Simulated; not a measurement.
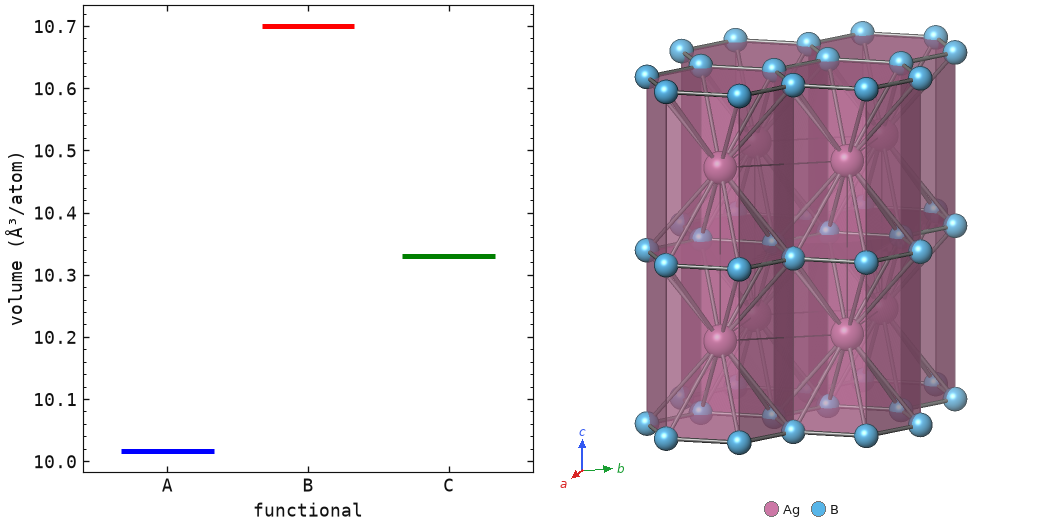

Plotted: volume by functional for AgB₂, space group P6/mmm (No. 191). The labels are replaced by letters. In alphabetical order the cases are: LDA; PBE; PBE+D3(BJ). The conventional cell is drawn beside the plot.

The cell holds 3 atoms.

Computed with an electronic-structure code: volume and cell lengths of one structure relaxed by several density functionals; plane waves with PAW datasets, Γ-centred k mesh. All runs: no spin polarisation.

- occupations: Gaussian
- smearing width: 0.1 eV

The space group named is that of the starting cell.

Q: Which letter stands for which functional?

A: A: LDA (10.0 Å³/atom); B: PBE (10.7 Å³/atom); C: PBE+D3(BJ) (10.3 Å³/atom).

Run times: 3 of the runs behind this (inputs of 3 atoms) needed 37 to 57 s of wall time each, on one thread of Intel Xeon at 2.5 GHz (Skylake/Cascade Lake), where recorded. Some hosts were shared, and the program was a development build.
